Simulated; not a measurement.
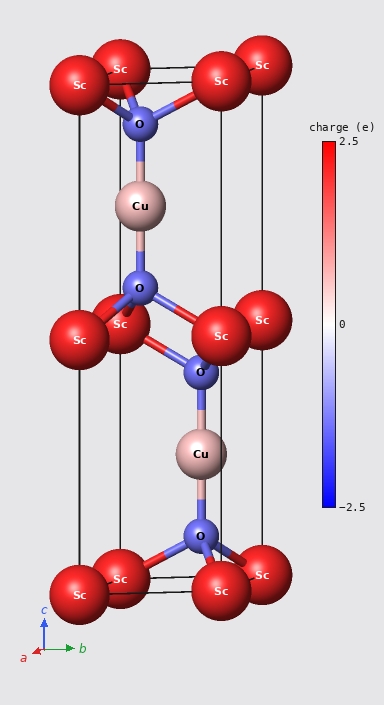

A ball-and-stick rendering, viewed slightly off an axis. Atoms at the boundary of the simulation cell (the box) are drawn once for each face, edge or corner they touch. The atoms of this ScCuO$_{2}$ cell are coloured by their Bader charge.

Setup: DFT, PAW plane waves, r2SCAN+U; a basis cut at 500 eV, a 9×9×3 k-point mesh, Fermi-Dirac smearing of 0.1 eV, U_eff = 3.19 eV on Cu d, no spin polarisation.

Which atoms are positive and which negative?

Answer. Most positive: Sc; most negative: O. Charges: about Sc +2.1 e; Cu +0.6 e; O -1.3 e.

About the cell: it is an entry, possibly a prediction, of the Crystallography Open Database, scaled to 97.4 % of the listed volume, and it is unrelaxed. An electronic-structure calculation with the program was run on it.

Time and hardware: the run behind this (8 atoms in its input) took 61 s of wall time on one thread (processor not recorded). The program was a development build.
